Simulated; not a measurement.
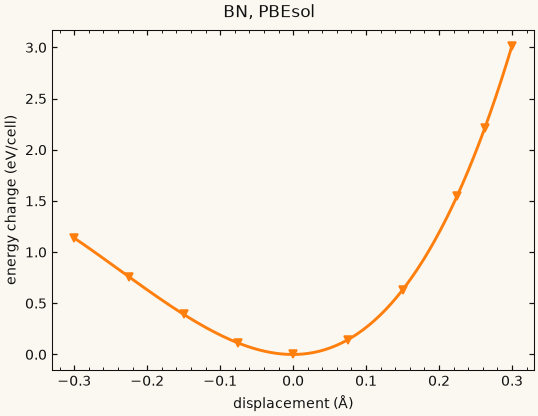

Plotted: energy change against displacement for BN, space group P6_3mc (No. 186).

Cell as given: a = 2.554 Å, b = 2.554 Å, c = 4.227 Å, α = 90.00°, β = 90.00°, γ = 120.00°; 4 atoms.

Method: all atoms of one element of a crystal moved along a line, all else fixed, by plane-wave density functional theory with PAW datasets, free energies less that of the undisturbed cell; scalar-relativistic. Level: PBEsol, no spin polarisation.

- wave cutoff: 420 eV
- k mesh: 12×12×6
- occupations: Gaussian
- smearing width: 0.05 eV
- k shift: (0, 0, 0) (mesh steps)
- start: as given
- moved element: N
- direction: (0, 0, 1) (Cartesian unit vector)

Tabulate the plotted points.

| displacement (Å) | energy change (eV/cell) |
| --- | --- |
| −0.3000 | 1.14 |
| −0.2250 | 0.76 |
| −0.1500 | 0.39 |
| −0.0750 | 0.11 |
| 0.0000 | 0.00 |
| 0.0750 | 0.14 |
| 0.1500 | 0.63 |
| 0.2250 | 1.55 |
| 0.2625 | 2.21 |
| 0.3000 | 3.02 |

Note: reference crystal is not relaxed.

Timing: 10 of the runs behind this (PBEsol single point; inputs of 4 atoms) took 3.8 to 5 s of wall time each (median 4.2 s), on one thread of Intel Xeon at 2.5 GHz (Skylake/Cascade Lake). The hosts were shared, so the times are rough. The program was a development build.
